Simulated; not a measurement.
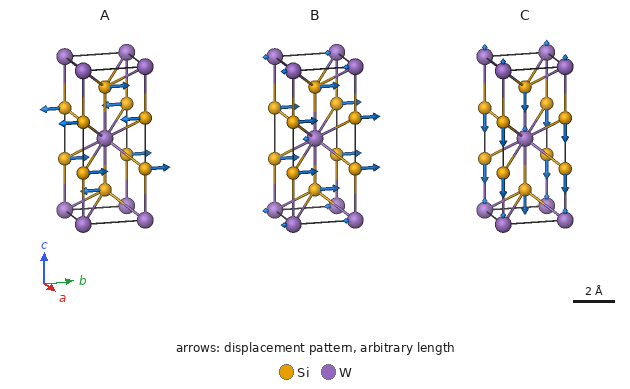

Modes of crystalline Si2W, space group I4/mmm (No. 139), at the zone centre (one member of each degenerate set). The blue arrows give the relative displacements of the atoms. The picture is a ball-and-stick view of the conventional cell (2 times the calculation's cell), seen slightly off an axis. Lengths and directions refer to the drawn axes.

The calculation used DFT PBE, scalar-relativistic, plane waves, PAW.

The frequencies depend somewhat on the k-mesh and the smearing.

### Give the symmetry species and the selection rules of each.

A is E_g, Raman-active by symmetry (328 cm⁻¹). B is E_u, infrared-active by symmetry (253 cm⁻¹). C is A₂u, infrared-active by symmetry (295 cm⁻¹). The crystal has a centre of inversion, so no mode is both. In a metal the free carriers screen the infrared response.

Cost: the PBE phonon run behind this needed 4.1 min on one thread of AMD EPYC 9R45 (Zen 5), with a peak memory of 1.9 GiB. The host was shared, and the program was a development build.
